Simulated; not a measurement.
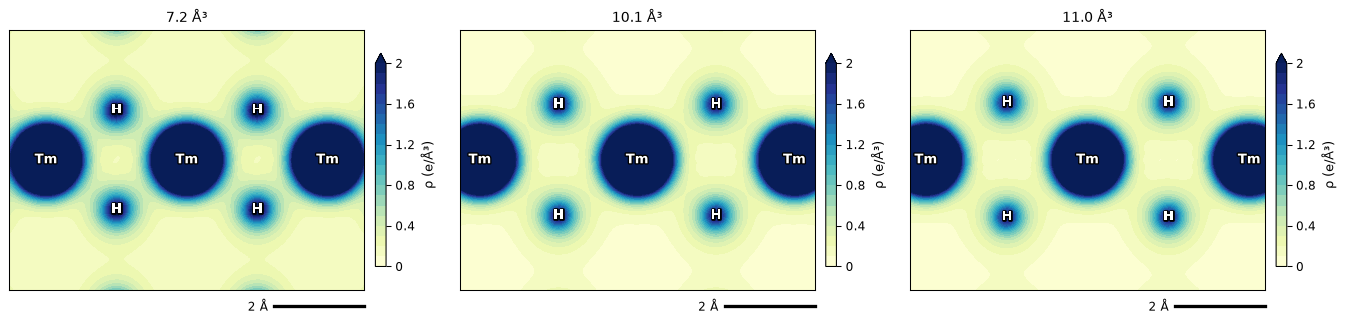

TmH₂. The valence electron density of cells scaled evenly to different volumes (given per atom above each panel), on the (101̄) plane of each (indices in the axes of the cell below), at one length scale and on one colour scale.

Computed without spin polarisation; no Hubbard U on the f states and no spin–orbit coupling.

Theory: DFT, PBE, PAW with the program's default frozen-core files, scalar-relativistic.

Core electrons are frozen (PAW), and the valence fields are smoothed inside the atomic spheres.

The largest cell:

```
Tm H
1.0
     0.00000    2.54500    2.54500
     2.54500    0.00000    2.54500
     2.54500    2.54500    0.00000
Tm H
1 2
Direct
  0.00000 0.00000 0.00000
  0.25000 0.25000 0.25000
  0.75000 0.75000 0.75000
```

| volume (Å³/atom) | Tm–H contact in the plane (Å) | ρ at its midpoint (e/Å³) | pressure (GPa) | 
| --- | --- | --- | --- |
| 7.25 | 1.919 | 0.863 | 73.8 | 
| 8.13 | 1.994 | ? | ? | 
| 10.11 | 2.144 | 0.476 | 13.8 | 
| 10.99 | 2.204 | 0.408 | 6.3 | 

What values belong in the row with question marks?

Over the known rows ln ρ falls by 2.63 per Å of Tm–H distance (a least-squares line), which gives 0.708 e/Å³ at 1.994 Å; the calculation gives 0.708 e/Å³. For the pressure, a straight line in volume between the neighbouring rows gives 55.3 GPa; the calculation gives 46.6, lower because pressure rises ever faster on compression.

Time and hardware: 4 timed runs behind this (inputs of 3 atoms) took 0.83 to 0.96 s of wall time each, on 2 threads of Arm Neoverse V2. Launch command: `dft run input.yaml --threads 2 --pin off --max-ram 6144MiB --backend cpu --events-out ev --progress --plain --runs-dir out`. The hosts were shared, so the times are rough. The program was a development build.
